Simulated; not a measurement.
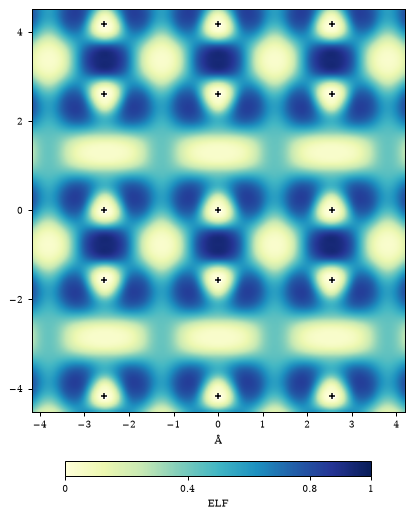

The electron localisation function on a plane through atoms (crosses mark nuclei in the plane).

All numbers below come from an electronic-structure code, Kohn-Sham DFT of a periodic cell, BPBE, built-in PAW.

Candidates:
A. C, a = 2.56 Å, b = 2.56 Å, c = 4.17 Å, α = 90.00°, β = 90.00°, γ = 120.00°. Space group P6₃/mmc; computed pressure about −13 GPa in this cell.
B. YbAs, a = 5.80 Å, b = 5.80 Å, c = 5.80 Å, α = 90.00°, β = 90.00°, γ = 90.00°. Space group Fm-3m; no Hubbard U on the f states and no spin–orbit coupling; the program warned that a starting moment wasn't kept; spin-polarised, but the moments vanished.

Which system is this?

Candidate A: C on the (100) plane of the conventional cell, which holds C. C–C (1.56 Å): the ELF peaks at about 0.95 between the atoms; localised, covalent bonding.

Timing: of two timed runs behind this (inputs of 2 to 4 atoms), the shorter took 0.78 s of wall time and the longer 12 s, on 2 threads of AMD EPYC 7B13 (Zen 3) or Intel Xeon at 2.6 GHz (Ice Lake). The hosts were shared, so the times are rough. The program was a development build.
